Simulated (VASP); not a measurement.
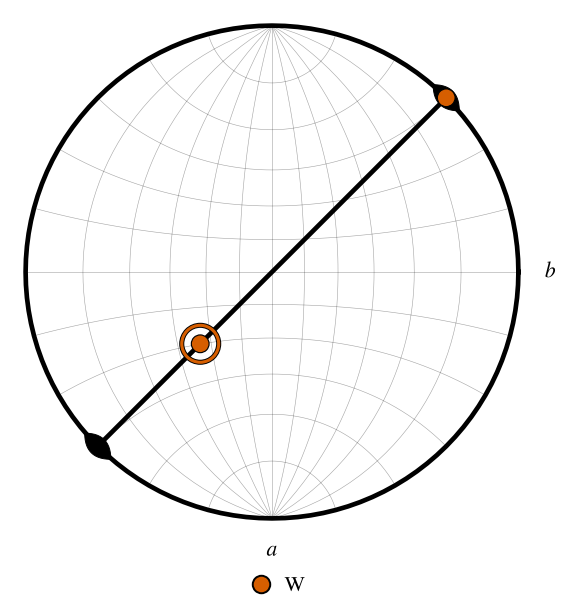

Directions from one oxygen atom at (0.800, 0.200, 1/2) to its bonded neighbours, in stereographic projection down c (filled: above the plane of the page or in it, open: below). Crystal: WO2, an entry of the Crystallography Open Database, as set up for an electronic-structure calculation. All values are computed from the atomic coordinates in the standard setting (tolerance 0.002 Å).

Neighbours are counted up to 2.50 Å for W. The symmetry elements of the site are drawn in: heavy lines are mirror planes (a heavy rim: a mirror in the plane of the page); lens, triangle, square and hexagon are 2-, 3-, 4- and 6-fold axes, a lens in an open square is −4, a triangle in an open hexagon −6; thin dashed diameters join the ends of axes that lie in the page; a small open circle marks inversion.

```
CELL_PARAMETERS angstrom
4.86000 0.00000 0.00000
0.00000 4.86000 0.00000
0.00000 0.00000 2.77000
ATOMIC_POSITIONS crystal
W 0.50000 0.50000 0.50000
W 0.00000 0.00000 0.00000
O 0.80000 0.20000 0.50000
O 0.70000 0.70000 0.00000
O 0.20000 0.80000 0.50000
O 0.30000 0.30000 0.00000
```

How many neighbours are there, and at what angles?

Answer. 3: 2 W at 1.95 Å, 1 W at 2.06 Å. Angles between bonds: 90° (1×), 135° (2×).

What is the site's symmetry in the crystal?

Answer. Point group mm2 (C2v), order 4: one twofold axis, two mirror planes. In P4₂/mnm (No. 136) this is Wyckoff position 4f.

Timing: the PBE single point behind this (6 atoms in its input) took 2.9 min (wall time) on one MPI rank of AMD EPYC 7R43 (Zen 3). The command was `mpirun -np 1 vasp_std > vasp.out`. The host was shared, so the time is rough.
